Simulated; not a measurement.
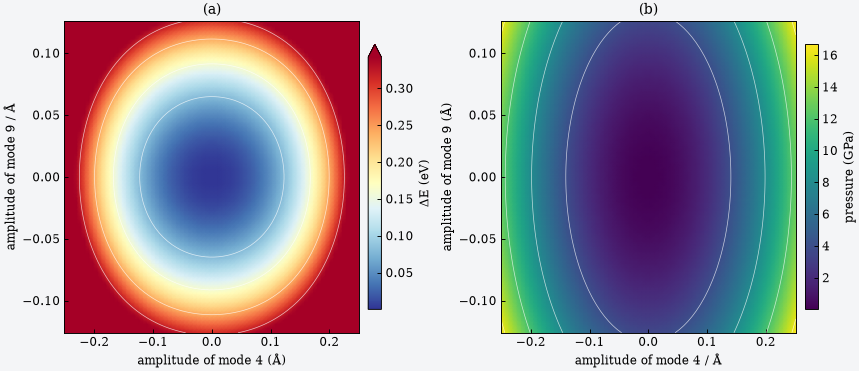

ZrO₂ (Fm-3m, No. 225; 3 atoms in the cell). The energy is mapped over two normal modes frozen in (zone-centre modes of the 3-atom cell of this scan). First axis: amplitude of mode 4 (245 cm⁻¹), largest displacement. Second axis: amplitude of mode 9 (566 cm⁻¹), largest displacement. Nothing is relaxed (the cell and all other modes fixed). The scan uses an 11 × 11 grid; 36 points were computed and 85 follow by symmetry. Points are written as (first, second). Energies are in eV per cell, from the lowest grid point. These are results of an electronic-structure code, DFT PBEsol, scalar-relativistic, plane waves, PAW, not measurements. Settings: cutoff 520 eV, k-mesh 8×8×8, gaussian smearing 0.05 eV, no spin polarisation.

Panel (a) is the energy and panel (b) the computed pressure on the same grid.

The picture shows a smooth colour map with a few white contour lines, one colour for all values above the top of the scale. Between grid points the surface is interpolated.

Question: How does the pressure vary over the map, and what is it at the lowest grid point?

Answer: It runs from 0.0 GPa at (0.000 Å, 0.000 Å) to 16.7 GPa at (−0.251 Å, −0.126 Å). At the lowest grid point, (0.000 Å, 0.000 Å), it is 0.0 GPa.

PAW datasets: the set soft_1.

The run behind this (3 atoms in its input) took 8.3 min of wall time on one thread of Arm Neoverse N1. Command: `dft run input.yaml --threads 1 --pin off --max-ram 2048MiB --backend cpu --events-out ev --progress --plain --runs-dir out`. The host was shared with other jobs. The program was a development build.
